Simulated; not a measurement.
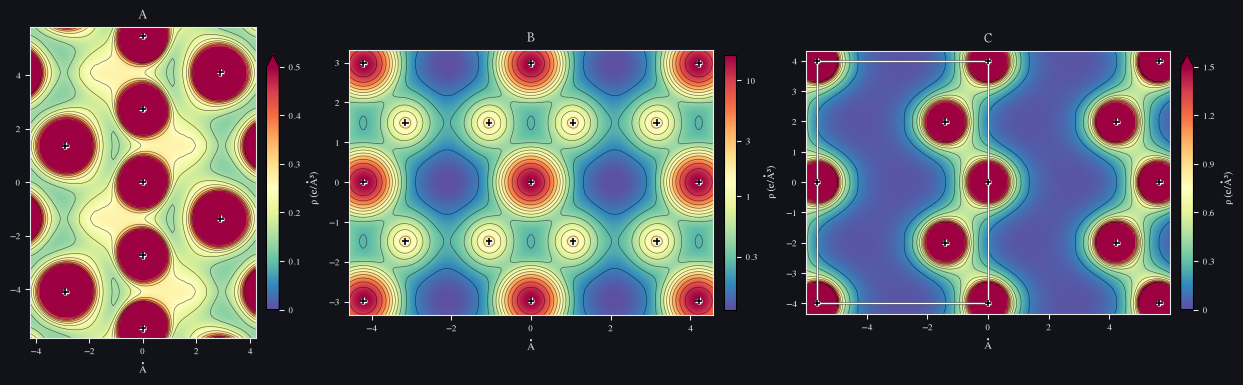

The valence electron density of 3 systems, each on a plane through atoms (crosses mark nuclei in the plane).

All numbers below come from DFT PBE, scalar-relativistic, plane waves, PAW.

System 1: VH2, the (101) plane of the conventional cell. Space group Fm-3m; started from the database_225 prototype, which need not be the ambient phase; computed without spin polarisation.

```
V H
1.0
     4.20986    0.00000    0.00000
     0.00000    4.20986    0.00000
     0.00000    0.00000    4.20986
V H
4 8
Direct
  0.00000 0.00000 0.00000
  0.50000 0.50000 0.00000
  0.50000 0.00000 0.50000
  0.00000 0.50000 0.50000
  0.25000 0.25000 0.25000
  0.75000 0.75000 0.25000
  0.75000 0.25000 0.75000
  0.25000 0.75000 0.75000
  0.75000 0.25000 0.25000
  0.25000 0.75000 0.25000
  0.25000 0.25000 0.75000
  0.75000 0.75000 0.75000
```

System 2: Ti2Sn, the (011) plane of the conventional cell. Space group Fd-3m; started from the cubic Laves (C15)_227 prototype, which need not be the ambient phase; computed without spin polarisation.

```yaml
crystal:
  lattice:
    - [7.72131, 0.00000, 0.00000]
    - [0.00000, 7.72131, 0.00000]
    - [0.00000, 0.00000, 7.72131]
  atoms:
    - { symbol: Ti, position: [0.62500, 0.12500, 0.12500] }
    - { symbol: Ti, position: [0.12500, 0.62500, 0.12500] }
    - { symbol: Ti, position: [0.12500, 0.12500, 0.62500] }
    - { symbol: Ti, position: [0.62500, 0.62500, 0.62500] }
    - { symbol: Ti, position: [0.62500, 0.37500, 0.37500] }
    - { symbol: Ti, position: [0.12500, 0.87500, 0.37500] }
    - { symbol: Ti, position: [0.12500, 0.37500, 0.87500] }
    - { symbol: Ti, position: [0.62500, 0.87500, 0.87500] }
    - { symbol: Ti, position: [0.87500, 0.37500, 0.12500] }
    - { symbol: Ti, position: [0.37500, 0.87500, 0.12500] }
    - { symbol: Ti, position: [0.37500, 0.37500, 0.62500] }
    - { symbol: Ti, position: [0.87500, 0.87500, 0.62500] }
    - { symbol: Ti, position: [0.87500, 0.12500, 0.37500] }
    - { symbol: Ti, position: [0.37500, 0.62500, 0.37500] }
    - { symbol: Ti, position: [0.37500, 0.12500, 0.87500] }
    - { symbol: Ti, position: [0.87500, 0.62500, 0.87500] }
    - { symbol: Sn, position: [0.00000, 0.00000, 0.00000] }
    - { symbol: Sn, position: [0.50000, 0.50000, 0.00000] }
    - { symbol: Sn, position: [0.50000, 0.00000, 0.50000] }
    - { symbol: Sn, position: [0.00000, 0.50000, 0.50000] }
    - { symbol: Sn, position: [0.25000, 0.25000, 0.25000] }
    - { symbol: Sn, position: [0.75000, 0.75000, 0.25000] }
    - { symbol: Sn, position: [0.75000, 0.25000, 0.75000] }
    - { symbol: Sn, position: [0.25000, 0.75000, 0.75000] }
```

System 3: Ge, the (101) plane of the conventional cell. Space group Fd-3m; changed on purpose from its base cell (volume × 0.94); computed pressure about 4 GPa in this cell.

```
CELL_PARAMETERS angstrom
5.64347 0.00000 0.00000
0.00000 5.64347 0.00000
0.00000 0.00000 5.64347
ATOMIC_POSITIONS crystal
Ge 0.50000 0.00000 0.00000
Ge 0.00000 0.50000 0.00000
Ge 0.00000 0.00000 0.50000
Ge 0.50000 0.50000 0.50000
Ge 0.75000 0.25000 0.25000
Ge 0.25000 0.75000 0.25000
Ge 0.25000 0.25000 0.75000
Ge 0.75000 0.75000 0.75000
```

**Match each panel to its system.**

Panel A is system 2, Ti2Sn: the plane holds Ti and Sn. Ti–Ti (2.73 Å): ρ at the midpoint is about 0.26 e/Å³. Panel B is system 1, VH2: the plane holds V and H. V–H (1.82 Å): ρ is about 0.61 e/Å³ halfway. Panel C is system 3, Ge: the plane holds Ge. Ge–Ge (2.44 Å): ρ is about 0.51 e/Å³ halfway.

Wall time of the runs: PBE single point (2 atoms), 3.7 s on one thread of Intel Xeon Platinum 8488C (Sapphire Rapids); PBE cell relaxation (2 runs, 3 to 6 atoms), 11 to 51 s each on one thread of Arm Neoverse V1. Launch command: `dft run input.yaml --threads 1 --pin off --max-ram 2560MiB --backend cpu --events-out ev --progress --plain --runs-dir out`. The times give a sense of scale, and aren't a controlled comparison. The hosts were shared with other jobs. The program was a development build.
